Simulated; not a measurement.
## ZrS: 5 runs along one coordinate

System: ZrS (I4/mmm, 2 atoms in the cell).
Method: DFT PBEsol, scalar-relativistic, plane waves, PAW, no spin polarisation.

The 5 runs differ only in the geometry, by a strain of the cell at fixed fractional positions. Against run 3, the strain is εxx = η and εyy = η. The structure derives from an entry of the Crystallography Open Database.

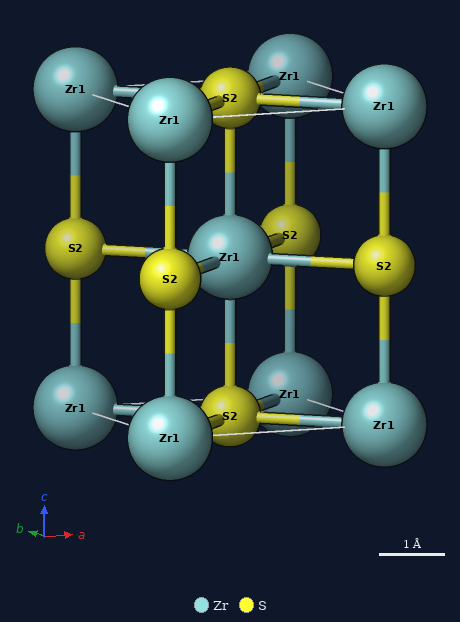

Figure 1. The structure of run 3 (ball-and-stick view of the cell 2 times as large as that of the calculation, set on its symmetry axes, seen slightly off an axis; atoms are numbered from 1 in the order of the input).

## Input of run 3
```yaml
crystal:
  lattice:
    - [0.0, 2.58307535, 2.5055830895]
    - [2.58307535, 0.0, 2.5055830895]
    - [2.58307535, 2.58307535, 0.0]
  atoms:
    - { symbol: Zr, position: [0.0, 0.0, 0.0] }
    - { symbol: S, position: [0.5, 0.5, 0.5] }
basis:
  ecutwfc: 420
kpoints:
  mp_grid: { grid: [20, 20, 20] }
hamiltonian:
  xc: pbesol
scf:
  occupations: { method: gaussian, width: 0.15 }
output:
  forces: true
  stress: true
  eigenvalues: true
```

Command:
```bash
dft run input.yaml --threads 2 --pin off --max-ram 5120MiB --backend cpu --events-out ev --progress --plain --runs-dir out
```

Run 4 differs from it as follows:
```diff
-    - [0.0, 2.58307535, 2.5055830895]
-    - [2.58307535, 0.0, 2.5055830895]
-    - [2.58307535, 2.58307535, 0.0]
+    - [0.0, 2.6218214802, 2.5055830895]
+    - [2.6218214802, 0.0, 2.5055830895]
+    - [2.6218214802, 2.6218214802, 0.0]
```

## Results, with one run withheld

| run | strain parameter η (%) | free energy per atom, from the lowest run given (meV) | pressure (GPa) |
| --- | --- | --- | --- |
| 1 | −3.0000 | 51.71 | 16.52 |
| 2 | −1.5000 | 14.36 | 10.36 |
| 3 | 0.0000 | 0.00 | 5.22 |
| 4 | 1.5000 | ? | ? |
| 5 | 3.0000 | 25.65 | −2.58 |

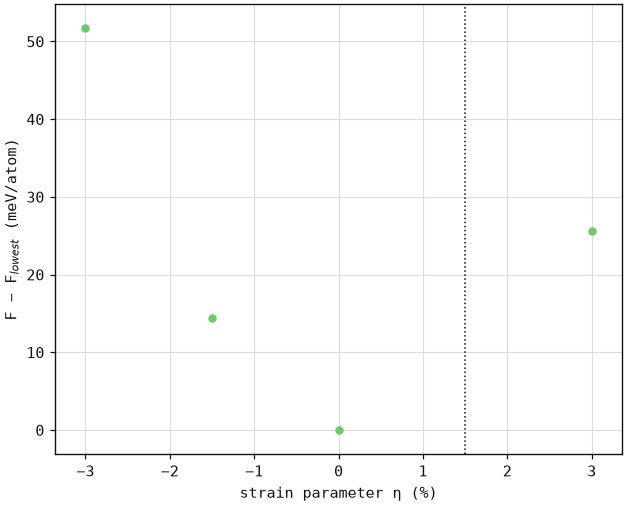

Figure 2. Free energy per atom of the runs given; the dotted line marks run 4.

What should run 4 give?

A quadratic polynomial in the coordinate, fitted to the 4 runs given, misses them by at most 1.06 meV per atom. With x = η + 0.3750, it reads F = 1.4139 − 7.5335 x + 4.3715 x² (meV per atom). At run 4 it gives 2.66 meV per atom, and the run itself gives 4.86. The fit has its minimum at η = 0.4867 %.

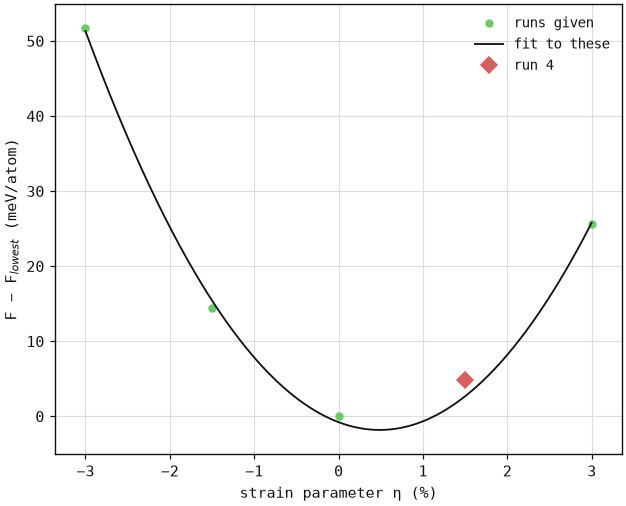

Figure 3. The fit and the withheld run.

## Output, shortened to warnings, some set-up lines, iterations and results (run 4)
```
Basis set: ecut = 420 eV, 661 PW (Γ), exchange–correlation on 50×50×50 points (8 copies of the dense FFT grid, shifted against one another)
Symmetry: 16 space group operations
k-points: 641 of 8000
Initial density: superposition of atomic densities (neutral atoms: chi_scale 0, normalization atom), corrected by the library's trained network
[...]
SCF iter   1: F=—  HF=-5016.566658 eV  |F-HF|=—  |Δ(HF+E_count)|=         —  Δρ=3.90e-3  dr2=5.83e-3  ethr=1.77e-3  ⟨swp⟩=5.5  Hψ=104522  notcnv=0
SCF iter   2: F=—  HF=-5016.563835 eV  |F-HF|=—  |Δ(HF+E_count)|=   2.82e-3  Δρ=2.58e-3  dr2=2.53e-3  ethr=3.24e-5  ⟨swp⟩=1.5  Hψ=16599  notcnv=0
SCF iter   3: F=—  HF=-5016.563127 eV  |F-HF|=—  |Δ(HF+E_count)|=   7.08e-4  Δρ=6.31e-4  dr2=9.71e-5  ethr=1.41e-5  ⟨swp⟩=2.1  Hψ=14079  notcnv=0
SCF iter   4: F=—  HF=-5016.563121 eV  |F-HF|=—  |Δ(HF+E_count)|=   6.11e-6  Δρ=2.49e-4  dr2=1.35e-5  ethr=5.40e-7  ⟨swp⟩=2.8  Hψ=15007  notcnv=0
SCF iter   5: F=—  HF=-5016.563120 eV  |F-HF|=—  |Δ(HF+E_count)|=   1.42e-6  Δρ=5.52e-5  dr2=1.31e-6  ethr=7.50e-8  ⟨swp⟩=2.1  Hψ=14897  notcnv=0
SCF iter   6: F=-5016.563119 eV  HF=-5016.563119 eV  |F-HF|=1.30e-8  |Δ(HF+E_count)|=   3.93e-7  Δρ=8.82e-6  dr2=3.21e-8  ethr=5.56e-10  ⟨swp⟩=5.6  Hψ=49328  notcnv=0
SCF 1 converged in 6 iterations: F = -5016.563119 eV  dr2 = 3.21e-8
SCF converged after 6 iterations
Free energy (F): -5016.563119 eV
Harris-Foulkes:  -5016.563119 eV  (|F-HF|=1.30e-8)
Internal energy: -5016.548536 eV  (E = F + TS)
E sigma→0 (E₀):  -5016.555828 eV
Entropy (-TS):   -0.014584 eV (-7.292 meV/atom)
Fermi energy:    15.261138 eV
--- Per-component energies (eV) ---
  E_band       = -59.968526
  E_kinetic    = 446.775319
  E_local      = -673.401406  (includes V_loc(G=0)·N_el)
  E_nonlocal   = 109.538197
  E_hartree    = 212.871482
  E_xc         = -259.752561
  E_vxc        = -282.013776  (∫ρ·V_xc dr)
  E_paw        = -3484.450715  (= ΣΔE_a)
  E_vpaw       = -86.613870  (= ΣTr[D̂ρ^β])
  E_aug_tail   = 0.000025  (compensation charges beyond the density's cutoff)
  E_ewald      = -1368.356548
  E_core_change = 0.227670  (= ΣΔE_core)
  E_smearing   = -0.014584  (= −TS)
  E_closure    = 0.000000  (closes the sum)
  Σ components = -5016.563119   (vs F -5016.563119, Δ=0.00e0)
--- Forces (eV/Å), atoms counted from 1 ---
  atom   1  Zr    -0.00000000    -0.00000000     0.00000000
  atom   2  S      0.00000000     0.00000000    -0.00000000
  max |Σ_I F_I| component: 2.37e-30 eV/Å
--- Stress (GPa, compression-positive) ---
       -4.193358       0.000000       0.000000
        0.000000      -4.193358       0.000000
        0.000000       0.000000      11.233984
  P = ⅓ Tr σ = 0.9491 GPa (9.491 kbar)
```

Cost: 5 timed runs behind this (PBEsol single point; inputs of 2 atoms) needed 6.2 to 11 s of wall time each (median 9.6 s), on 2 threads of Intel Xeon at 2.7 GHz. The hosts were shared, so the times are rough. The program was a development build.
